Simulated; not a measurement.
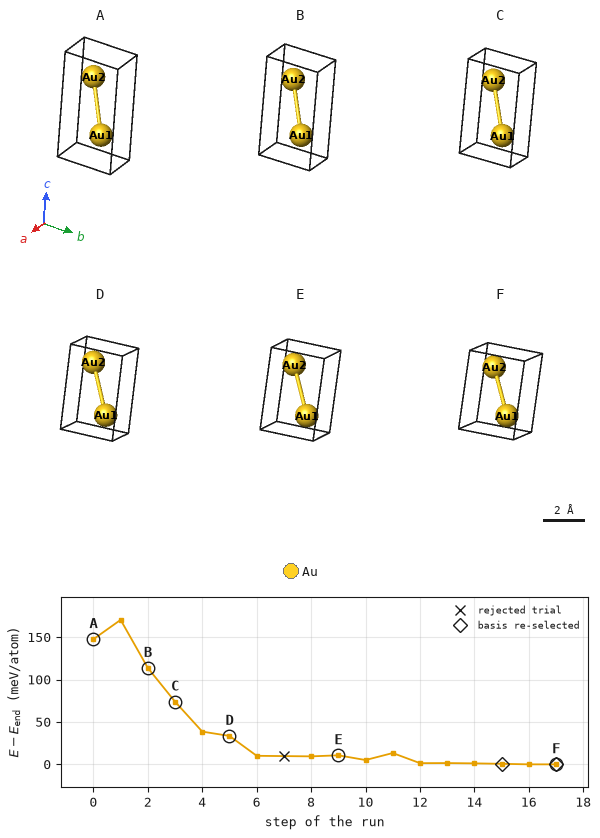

Frames of a relaxation of solid Au (set up in P-1), marked on the history of the run. The picture is a ball-and-stick view of the cell of the calculation, seen slightly off an axis.

The run lets cell and atoms move.

Computed with an electronic-structure code, Kohn-Sham DFT of a periodic cell, PBEsol, built-in PAW.

Input file:
```yaml
crystal:
  lattice:
    - [2.8154890579, 0.0, 0.0]
    - [-0.0129553469, 2.8201795887, 0.0]
    - [-1.1378916452, -1.1854109603, 4.9240140333]
  atoms:
    - { symbol: Au, position: [0.672862, 0.665962, 0.274055] }
    - { symbol: Au, position: [0.327138, 0.334038, 0.725945] }
hamiltonian:
  xc: pbesol
  pseudopotentials: { kind: paw }
kpoints:
  mp_grid: { grid: [10, 10, 6] }
scf:
  occupations: { method: fermi_dirac, width: 0.05 }
output:
  forces: true
  stress: true
  eigenvalues: true
relax:
  f_tol: 0.01
  max_steps: 40
  cell: { stress_tol: 0.05, p_target: 10.0 }
```

Launched with:
```bash
dft run input.yaml --threads 2 --pin off --max-ram 5632MiB --backend cpu --events-out ev --progress --plain --runs-dir out
```

What happens along the run?

The energy falls by 148 meV per atom in 14 accepted moves (17 points after the start). With the target pressure of 10 GPa, the enthalpy E + pV changes by −356 meV per atom. Largest force component: 0.12 eV/Å at the start, 0.00017 eV/Å at the end. Pressure: −7.98 GPa at the start and 10.01 GPa at the end. The line search rejected the trial step at point 7 of the run, counted from 0. At 2 points the geometry stayed and the basis and grid were re-selected for the new cell (energy shift of 0.5 meV per atom at most each time). The largest moves relative to the cell, 0.34 Å, are those of Au1 and Au2. Au1 goes along [3 3 −1]. Cell: a 2.815 → 2.860 Å (+1.6 %), b 2.820 → 2.859 Å (+1.4 %), c 5.191 → 3.966 Å (−23.6 %), α 103.1° → 90.0°, β 102.7° → 90.0°, γ 90.3° → 90.0°. Volume −17.1 %. Some distances before and after: Au1–Au2 4.443 → 2.832 Å, Au1–Au2 (another image) 3.719 → 2.832 Å, Au1–Au2 (another image) 3.670 → 2.832 Å, Au1–Au2 (another image) 3.052 → 2.832 Å. Within 0.06 Å the space group is C2/m at the start and I4/mmm at the end; at a tighter tolerance it can be lower. Energy changes below include the shifts from bases selected anew. From step 0 to 2: Au atoms move most (0.08 Å), volume −11.9 %, energy −34.0 meV per atom. From step 2 to 3: Au atoms move most (0.10 Å), volume −2.3 %, energy −39.8 meV per atom. From step 3 to 5: Au atoms move most (0.18 Å), volume −4.9 %, energy −40.4 meV per atom. From step 5 to 9: Au atoms move most (0.03 Å), volume +0.9 %, energy −22.9 meV per atom. From step 9 to 17: volume +0.4 %, energy −10.7 meV per atom.

```
step  E − E(0), meV/atom  largest force component, eV/Å  pressure, GPa  volume, Å³/atom                      note
   0                0.00                         0.1229          -7.98           19.549                          
   1               22.79                         0.4917          14.52           17.002                          
   2              -33.95                         0.1544           8.75           17.219                          
   3              -73.76                         0.1594           8.87           16.830                          
   4             -109.07                         0.1335          10.52           16.381                          
   5             -114.16                         0.1597          13.40           16.012                          
   6             -137.62                         0.0133          10.05           16.202                          
   7             -137.84                         0.0118           9.98           16.209                  rejected
   8             -138.28                         0.0024          10.08           16.193                          
   9             -137.02                         0.0119          10.58           16.154                          
  10             -142.62                         0.0189           9.87           16.193                          
  11             -134.34                         0.0400          12.21           16.047                          
  12             -146.29                         0.0512           9.89           16.208                          
  13             -146.20                         0.0010          10.06           16.197                          
  14             -146.53                         0.0001           9.99           16.203                          
  15             -147.06                         0.0001          10.12           16.203  same geometry, new basis
  16             -147.70                         0.0002          10.01           16.211                          
  17             -147.70                         0.0002          10.01           16.211  same geometry, new basis
```

Timing: the PBEsol cell relaxation behind this (2 atoms in its input) took 2.1 min (wall time) on 2 threads of Arm Neoverse V1, with a peak memory of 0.54 GiB. The host was shared, so the time is rough. The program was a development build.
